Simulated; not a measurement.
Take the following structure.

```
CELL_PARAMETERS angstrom
2.93802 0.00000 0.00000
0.00000 2.93802 0.00000
0.00000 0.00000 2.93802
ATOMIC_POSITIONS crystal
Si 0.50000 0.50000 0.50000
Ru 0.00000 0.00000 0.00000
```

Q: What would you see if this were drawn?

A: The material is SiRu. It belongs to space group Pm-3m (No. 221) and has a primitive cubic lattice. This arrangement goes by the name caesium chloride (CsCl, B2) type. One cell contains 1 Si, 1 Ru, 2 atoms in all. Si is coordinated by eight Ru in a cubic arrangement at 2.54 Å. The coordination shell of Ru holds eight Si in a cubic arrangement at 2.54 Å. Some metal-metal contacts may not be counted. The bonds build a three-dimensional framework.

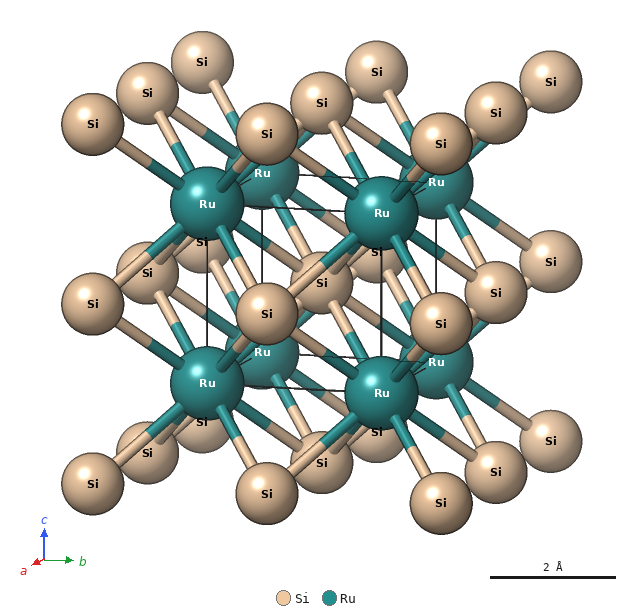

The figure gives a ball-and-stick picture of the atoms, viewed slightly off an axis. One conventional unit cell is framed, with atoms on its boundary repeated. The bonded neighbours beyond the faces are included.

Its origin is a structure listed in the Materials Project. The geometry comes from a coarse first relaxation with DFT PBE, scalar-relativistic, plane waves, PAW.

The PBE cell relaxation behind this (2 atoms in its input) took 1.9 s of wall time on one thread of Intel Xeon Platinum 8488C (Sapphire Rapids), with a peak memory of 0.32 GiB. Command: `dft run input.yaml --threads 1 --pin off --max-ram 2560MiB --backend cpu --events-out ev --progress --plain --runs-dir out`. The host was shared, and the program was a development build.
